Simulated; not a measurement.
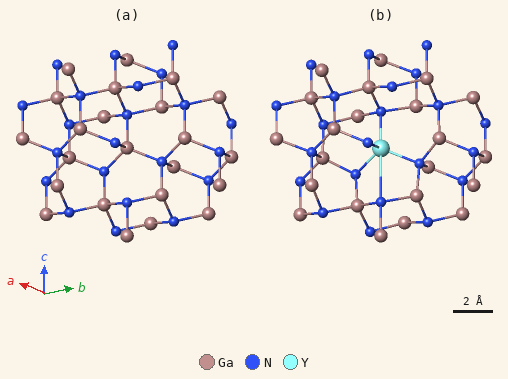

Left: perfect GaN. Right: the same region with one point defect, after relaxing the atoms in a supercell of 36 sites. A ball-and-stick model of the atoms within 6.0 Å of one point, in a slice 5.0 Å thick across the line of sight, seen from a free direction.

Computed with DFT PBE, scalar-relativistic, plane waves, PAW. (plane-wave cutoff 420 eV; k-point mesh 2 × 2 × 2; occupations gaussian; smearing width 0.01 eV; mesh shifted by (0.5, 0.5, 0.5); collinear spin) The cell is small and the k-mesh coarse, so the numbers are rough. A uniform background neutralises the charged cell. The axes drawn are those of the host's conventional cell.

> What kind of defect was made?

A gallium atom is replaced by yttrium.

The charge state of the cell is −1.

> How does the lattice respond?

In the host the Ga atom has 4 N at 1.97 to 1.98 Å; the Y atom ends with 4 N at 2.17 to 2.19 Å. Of the host's atoms, a nitrogen atom moves furthest from its site, by 0.21 Å.

Wall times with 36 atoms in the input, where recorded: PBE single point, 6.8 s; PBE relaxation, 70 s. They ran on 4 threads of Intel Xeon 6975P-C (Granite Rapids). This isn't a like-for-like benchmark. The machines were shared with other jobs. The program was a development build.
